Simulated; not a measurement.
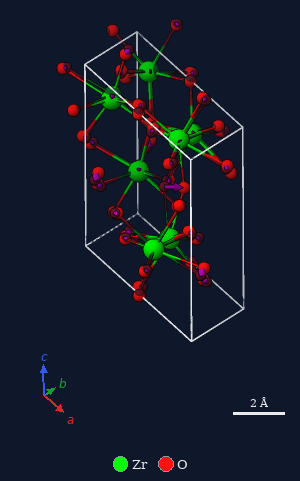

A relaxation of a defect cell of composition Zr₇O₁₆. The starting structure is drawn faded, the final one solid; purple arrows show the displacements, at their true length.

Style: ball-and-stick. Shown: the cell of the calculation (origin shifted), slightly off an axis.

Computed with an electronic-structure code, DFT PBEsol, scalar-relativistic, plane waves, PAW. (plane-wave cutoff 420 eV; k-point mesh 2 × 2 × 2; occupations gaussian; smearing width 0.02 eV; mesh shifted by (0.5, 0.5, 0.5); collinear spin; atoms relaxed in a fixed cell; force threshold 0.03 eV/Å; at most 40 steps)

> Which element moves most?

Oxygen: up to 0.79 Å, against 0.21 Å for zirconium.

> What did the optimiser do to the structure, and how much energy did it gain?

An O atom moves most: 0.79 Å along [3 2 1]. Largest moves by element: O 0.79 Å, Zr 0.21 Å. The lattice vectors keep their values. Some distances before and after: Zr–Zr 3.414 → 3.614 Å, O–Zr 2.269 → 2.075 Å, O–Zr 2.268 → 2.099 Å, O–Zr 2.152 → 2.310 Å. Bond angles that change, for instance: Zr–O–Zr 131.3° → 139.2°, Zr–O–Zr 99.3° → 107.1°, Zr–O–Zr 105.9° → 99.4°. After 14 accepted moves (16 points after the start) the energy has fallen by 1.160 eV per cell of the calculation. The largest force component goes from 1.3 to 0.02 eV/Å. The line search rejected the trial steps at points 2, 14 of the run, counted from 0. Cost: 2.7 min on 8 threads of Arm Neoverse V1 (shared host), peak memory 1.4 GiB.

Limits of the set-up: the k-point mesh may be coarse for a cell with partly filled bands; the periodic images lie only 6.7 Å apart, so the values are limited by the cell's size.
